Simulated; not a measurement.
## Mending a single-point calculation on Ta2N

System: Ta2N (3 atoms in the cell, total charge −4).
Method of run A: DFT, PBE, plane waves, PAW, no spin polarisation.

The structure derives from a Materials Project entry. Some settings of this run were made unusual or wrong on purpose. Text and figures count atoms from 1; the logs count them from 0 in places.

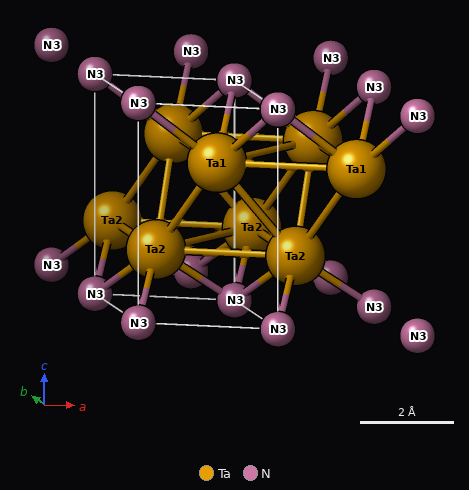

The structure (ball-and-stick view of the cell of the calculation, repeated 2 × 2 × 1, seen slightly off an axis; atoms are numbered from 1 in the order of the input). An atom can appear more than once, as a periodic image.

### Input, run A
```yaml
crystal:
  lattice:
    - [3.1011400556, 0.0, 0.0]
    - [-1.5505700278, 2.6856660688, 0.0]
    - [0.0, 0.0, 4.8818900623]
  atoms:
    - { symbol: Ta, position: [0.6666666667, 0.3333333333, 0.7039372928] }
    - { symbol: Ta, position: [0.3333333333, 0.6666666667, 0.2550949678] }
    - { symbol: "N", position: [0.0, 0.0, 0.0] }
basis:
  ecutwfc: 420
kpoints:
  mp_grid: { grid: [18, 18, 10] }
hamiltonian:
  xc: pbe
scf:
  occupations: { method: gaussian, width: 0.15 }
  max_iter: 50
output:
  forces: true
  eigenvalues: true
  stress: true
total_charge: -4
```

Command:
```bash
dft run input.yaml --threads 2 --pin off --max-ram 5120MiB --backend cpu --events-out ev --progress --plain --runs-dir out
```

Hardware: 2 threads of Intel Xeon @ 2.90GHz (Ice Lake), 192 GiB of memory available, shared host.

### Output, shortened to warnings, some set-up lines, iterations and results (run A)
```
Basis set: ecut = 420 eV, 773 PW (Γ), exchange–correlation on 48×48×72 points (8 copies of the dense FFT grid, shifted against one another)
Symmetry: 6 space group operations
k-points: 330 of 3240 (time reversal used)
Initial density: superposition of atomic densities (neutral atoms scaled as one to the charged cell's electrons: chi_scale 0, normalization atom), corrected by the library's trained network
[...]
SCF iter   1: F=—  HF=-20174.218025 eV  |F-HF|=—  |Δ(HF+E_count)|=         —  Δρ=1.78e-1  dr2=1.45e1  ethr=1.77e-3  ⟨swp⟩=5.0  Hψ=33068  notcnv=0
SCF iter   2: F=—  HF=-20169.882891 eV  |F-HF|=—  |Δ(HF+E_count)|=    4.34e0  Δρ=9.24e-2  dr2=4.12e0  ethr=1.77e-3  ⟨swp⟩=3.0  Hψ=18351  notcnv=0  defer=65
SCF iter   3: F=—  HF=-20168.211378 eV  |F-HF|=—  |Δ(HF+E_count)|=    1.67e0  Δρ=1.23e-2  dr2=1.27e-1  ethr=1.77e-3  ⟨swp⟩=3.5  Hψ=16009  notcnv=0  defer=65
SCF iter   4: F=—  HF=-20168.186520 eV  |F-HF|=—  |Δ(HF+E_count)|=   2.49e-2  Δρ=4.36e-3  dr2=1.54e-2  ethr=3.63e-4  ⟨swp⟩=1.2  Hψ=10137  notcnv=0  defer=62
SCF iter   5: F=—  HF=-20168.182833 eV  |F-HF|=—  |Δ(HF+E_count)|=   3.69e-3  Δρ=8.47e-4  dr2=4.92e-4  ethr=4.40e-5  ⟨swp⟩=2.0  Hψ=9361  notcnv=0  defer=62
SCF iter   6: F=—  HF=-20168.182721 eV  |F-HF|=—  |Δ(HF+E_count)|=   1.12e-4  Δρ=2.02e-4  dr2=2.34e-5  ethr=1.41e-6  ⟨swp⟩=2.0  Hψ=9586  notcnv=0  defer=62
SCF iter   7: F=—  HF=-20168.182728 eV  |F-HF|=—  |Δ(HF+E_count)|=   7.06e-6  Δρ=3.97e-5  dr2=3.88e-7  ethr=6.68e-8  ⟨swp⟩=2.2  Hψ=10993  notcnv=0  defer=62
SCF iter   8: F=-20168.182728 eV  HF=-20168.182728 eV  |F-HF|=8.99e-10  |Δ(HF+E_count)|=   1.78e-8  Δρ=5.56e-6  dr2=8.70e-9  ethr=2.86e-10  ⟨swp⟩=6.9  Hψ=33423  notcnv=0
SCF 1 converged in 8 iterations: F = -20168.182728 eV  dr2 = 8.70e-9
SCF converged after 8 iterations
Free energy (F): -20168.182728 eV
Harris-Foulkes:  -20168.182728 eV  (|F-HF|=8.99e-10)
Internal energy: -20168.156925 eV  (E = F + TS)
E sigma→0 (E₀):  -20168.169826 eV
Entropy (-TS):   -0.025803 eV (-8.601 meV/atom)
Fermi energy:    21.365847 eV
--- Per-component energies (eV) ---
  E_band       = -83.857270
  E_kinetic    = 975.722247
  E_local      = -1198.175328  (includes V_loc(G=0)·N_el)
  E_nonlocal   = 93.459601
  E_hartree    = 428.206600
  E_xc         = -548.339702
  E_vxc        = -551.263220  (∫ρ·V_xc dr)
  E_paw        = -16933.869235  (= ΣΔE_a)
  E_vpaw       = -260.014308  (= ΣTr[D̂ρ^β])
  E_aug_tail   = 0.000406  (compensation charges beyond the density's cutoff)
  E_ewald      = -2985.161513
  E_smearing   = -0.025803  (= −TS)
  E_closure    = 0.000000  (closes the sum)
  E_deformation_potential = -107.721592  (in the stress; not in F)
  Σ components = -20168.182728   (vs F -20168.182728, Δ=0.00e0)
--- Forces (eV/Å), atoms counted from 1 ---
  atom   1  Ta     0.00000000    -0.00000000     0.66861921
  atom   2  Ta    -0.00000000     0.00000000    -0.14340650
  atom   3  N     -0.00000000     0.00000000    -0.52524713
  max |Σ_I F_I| component: 3.44e-5 eV/Å
--- Stress (GPa, compression-positive) ---
      -75.364455       0.000000      -0.000000
        0.000000     -75.364455      -0.000000
       -0.000000      -0.000000     -51.726423
  P = ⅓ Tr σ = -67.4851 GPa (-674.851 kbar)
```

### What should be changed in this input?

This input holds a deliberate fault: a charge that the system can't hold (`total_charge`). So large a charge makes the cell unphysical, and its energy depends on the uniform background. The run converged all the same; its numbers are those of the faulty input and shouldn't be used. The cell is charged and computed with a neutralising background, so its energy and pressure depend on the cell and aren't those of a real crystal.

A run of the same system that converges differs from this input as follows (lines with − go, lines with + come):
```diff
-  max_iter: 50
-total_charge: -4
```

### Output, shortened to warnings, some set-up lines, iterations and results (run B)
```
Basis set: ecut = 420 eV, 773 PW (Γ), exchange–correlation on 48×48×72 points (8 copies of the dense FFT grid, shifted against one another)
Symmetry: 6 space group operations
k-points: 330 of 3240 (time reversal used)
Initial density: superposition of atomic densities (neutral atoms: chi_scale 0, normalization atom), corrected by the library's trained network
[...]
SCF iter   1: F=—  HF=-20250.586720 eV  |F-HF|=—  |Δ(HF+E_count)|=         —  Δρ=6.25e-3  dr2=1.10e-2  ethr=1.77e-3  ⟨swp⟩=5.0  Hψ=28843  notcnv=0
SCF iter   2: F=—  HF=-20250.585373 eV  |F-HF|=—  |Δ(HF+E_count)|=   1.35e-3  Δρ=3.55e-3  dr2=3.46e-3  ethr=3.53e-5  ⟨swp⟩=1.2  Hψ=9361  notcnv=0
SCF iter   3: F=—  HF=-20250.585214 eV  |F-HF|=—  |Δ(HF+E_count)|=   1.60e-4  Δρ=1.33e-3  dr2=6.00e-4  ethr=1.12e-5  ⟨swp⟩=2.4  Hψ=8875  notcnv=0
SCF iter   4: F=—  HF=-20250.585116 eV  |F-HF|=—  |Δ(HF+E_count)|=   9.77e-5  Δρ=2.43e-4  dr2=2.85e-5  ethr=1.94e-6  ⟨swp⟩=2.0  Hψ=8988  notcnv=0
SCF iter   5: F=—  HF=-20250.585122 eV  |F-HF|=—  |Δ(HF+E_count)|=   5.65e-6  Δρ=7.85e-5  dr2=3.18e-6  ethr=9.21e-8  ⟨swp⟩=2.1  Hψ=8460  notcnv=0
SCF iter   6: F=—  HF=-20250.585121 eV  |F-HF|=—  |Δ(HF+E_count)|=   4.29e-7  Δρ=1.93e-5  dr2=1.23e-7  ethr=1.02e-8  ⟨swp⟩=2.2  Hψ=8939  notcnv=0
SCF iter   7: F=-20250.585121 eV  HF=-20250.585121 eV  |F-HF|=9.09e-10  |Δ(HF+E_count)|=  2.62e-10  Δρ=3.28e-6  dr2=3.09e-9  ethr=3.23e-10  ⟨swp⟩=4.8  Hψ=21793  notcnv=0
SCF 1 converged in 7 iterations: F = -20250.585121 eV  dr2 = 3.09e-9
SCF converged after 7 iterations
Free energy (F): -20250.585121 eV
Harris-Foulkes:  -20250.585121 eV  (|F-HF|=9.09e-10)
Internal energy: -20250.569099 eV  (E = F + TS)
E sigma→0 (E₀):  -20250.577110 eV
Entropy (-TS):   -0.016022 eV (-5.341 meV/atom)
Fermi energy:    19.699048 eV
--- Per-component energies (eV) ---
  E_band       = -173.261724
  E_kinetic    = 863.056638
  E_local      = -1188.513651  (includes V_loc(G=0)·N_el)
  E_nonlocal   = 73.694188
  E_hartree    = 404.569157
  E_xc         = -497.877661
  E_vxc        = -485.680959  (∫ρ·V_xc dr)
  E_paw        = -16920.336631  (= ΣΔE_a)
  E_vpaw       = -244.957048  (= ΣTr[D̂ρ^β])
  E_aug_tail   = 0.000373  (compensation charges beyond the density's cutoff)
  E_ewald      = -2985.161513
  E_smearing   = -0.016022  (= −TS)
  E_closure    = -0.000000  (closes the sum)
  Σ components = -20250.585121   (vs F -20250.585121, Δ=0.00e0)
--- Forces (eV/Å), atoms counted from 1 ---
  atom   1  Ta     0.00000000    -0.00000000     3.30148490
  atom   2  Ta    -0.00000000     0.00000000    -2.07697894
  atom   3  N     -0.00000000     0.00000000    -1.22454914
  max |Σ_I F_I| component: 4.32e-5 eV/Å
--- Stress (GPa, compression-positive) ---
       -1.488417       0.000000      -0.000000
       -0.000000      -1.488417      -0.000000
       -0.000000      -0.000000       3.076882
  P = ⅓ Tr σ = 0.0333 GPa (0.333 kbar)
```

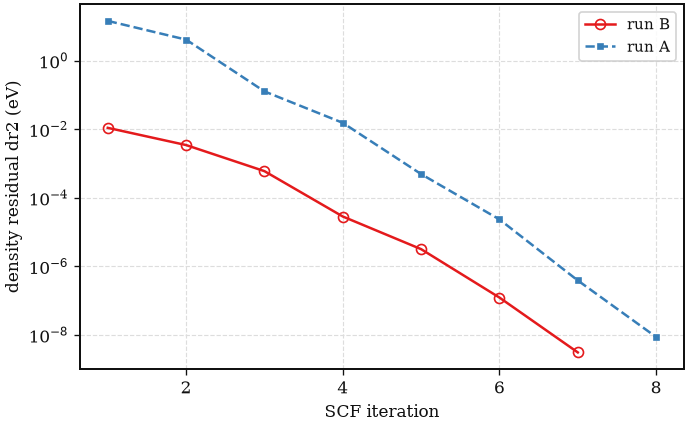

Convergence of the two runs: density residual dr2 against the SCF iteration. Run B takes 7 iterations in all, and run A takes 8.

### The two runs side by side

| quantity | run A | run B |
| --- | --- | --- |
| outcome | converged | converged |
| free energy per atom (eV) | −6722.7276 | −6750.1950 |
| energy per atom, smearing taken to zero (eV) | −6722.7233 | −6750.1924 |
| gap on the mesh (eV) | 0.00 | 0.00 |
| pressure (GPa) | −67.49 | 0.03 |
| largest force (eV/Å) | 0.669 | 3.301 |
| SCF iterations | 8 | 7 |
| irreducible k-points | 330 | 330 |
| plane waves at Γ | 773 | 773 |
| wall time (shared host) | 12 s | 9.8 s |

The total energies belong to different systems, so their difference says nothing on which is more stable or more accurate. The pressure goes from −67.49 to 0.03 GPa. The largest force goes from 0.669 to 3.301 eV/Å. A charged cell is computed with a uniform neutralising background, so its energy and pressure depend on the cell and aren't those of a real crystal. The SCF takes 7 iterations against 8.

Notes on run B: Spin–orbit coupling is left out, which matters for Ta. The cell holds an odd number of electrons but the run has no spin polarisation.
